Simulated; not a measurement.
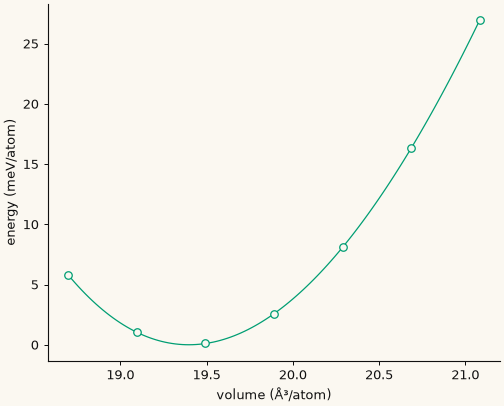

Energy against volume for GaAs, space group Pmm2 (No. 25).

A third-order Birch–Murnaghan fit gives V0 = 19.40 Å³/atom, B0 = 68.8 GPa and B′ = 4.6. The energy is 5.80 meV/atom at volume 18.70 Å³/atom and 26.98 meV/atom at 21.08 Å³/atom; the lowest computed point is at volume 19.49 Å³/atom (0.11 meV/atom).

Method: plane-wave DFT, no spin polarisation; energies at scaled volumes of the given cell, shape and fractions fixed, counted from the fit's minimum, third-order Birch-Murnaghan fit. Level: HSE06.

k mesh 6×4×6; occupations Fermi–Dirac; smearing width 0.05 eV; potentials built-in PAW; wave cutoff 420 eV; density cutoff 1680 eV.

The given structure:
```
As Ga
1.0
     2.67506    0.00000    0.00000
     0.00000    5.26948    0.00000
     0.00000    0.00000    2.82210
As Ga
1 1
Direct
  0.00000 0.00000 0.00061
  0.00000 0.50000 0.64939
```

Limits of the calculation: the atomic fractions, and in a volume scan the shape, are frozen while scaling, which makes layered, chain and framework solids too stiff.

Cost: the HSE06 equation of state behind this (2 atoms in its input) needed 3.5 min (wall time) on 2 threads of AMD EPYC 7R13 (Zen 3). The host was shared with other jobs. The program was a development build.
